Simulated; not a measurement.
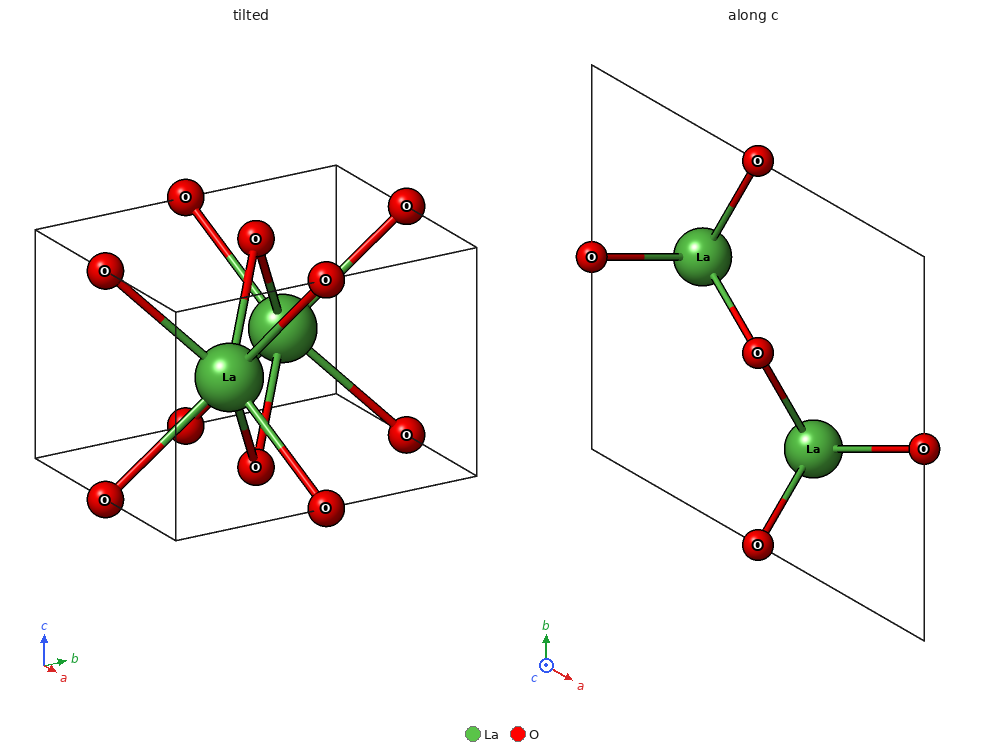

The figure gives a ball-and-stick picture of the atoms, viewed slightly off an axis and along the c axis. The parallelepiped is the conventional unit cell.

La₂O₃, space group P6/mmm (No. 191), a = 6.355 Å, b = 6.355 Å, c = 3.279 Å, α = 90.00°, β = 90.00°, γ = 120.00°. The model was built from a structure as deposited in the Crystallography Open Database. Earlier steps of the study may have refined or changed the cell and positions. A calculation with the program used it as input.

This one geometry was computed with an electronic-structure code (DFT, plane waves, PAW) at six levels of theory: PBE, r2SCAN, PBE0, PBE with spin-orbit coupling, HSE06 and LDA. It was relaxed beforehand with r2SCAN.

> Which level gives the highest pressure at this volume, and what does that say about its equilibrium volume?

Highest: PBE (0.7 GPa) and PBE with spin-orbit coupling (0.7 GPa), which points to the largest equilibrium volume. Lowest, with the smallest volume: LDA (-4.5 GPa). Levels within 0.5 GPa of each other can't be told apart.

> How does the band gap change with the level of theory?

LDA: a gap of 1.45 eV, indirect; PBE with spin-orbit coupling: a gap of 1.56 eV, indirect; PBE: a gap of 1.59 eV, indirect; r2SCAN: a gap of 1.92 eV, indirect; HSE06: a gap of 2.81 eV, indirect; PBE0: a gap of 3.56 eV, indirect.

> Collect the results in a table.

| level | cutoff (eV) | k-mesh of the run's cell | gap (eV) | pressure (GPa) |
| --- | --- | --- | --- | --- |
| PBE | 420 | 6×6×8 | 1.59 | 0.7 |
| r2SCAN | 500 | 6×6×8 | 1.92 | 0.0 |
| PBE0 | 420 | 6×6×4 | 3.56 | -0.9 |
| PBE with spin-orbit coupling | 420 | 6×6×8 | 1.56 | 0.7 |
| HSE06 | 420 | 6×6×4 | 2.81 | -1.0 |
| LDA | 420 | 6×6×8 | 1.45 | -4.5 |

Gaps are taken on the k-mesh, the band path or extra points of each run.

Time and hardware: 6 timed runs behind this (inputs of 5 atoms) needed 10 s to 2.4 min of wall time each (median 40 s), on one thread of AMD EPYC 7R13 (Zen 3), plus one NVIDIA H100 GPU for 3 of the runs. Among them: LDA single point, 10 s on one thread; PBE band structure, 15 s on one thread; r2SCAN single point, 25 s on one thread; HSE06 single point, 2.2 min on one NVIDIA H100 GPU, with one thread; PBE0 single point, 2.4 min on one NVIDIA H100 GPU, with one thread. The times give a sense of scale, and aren't a controlled comparison. The hosts were shared with other jobs. The program was a development build.
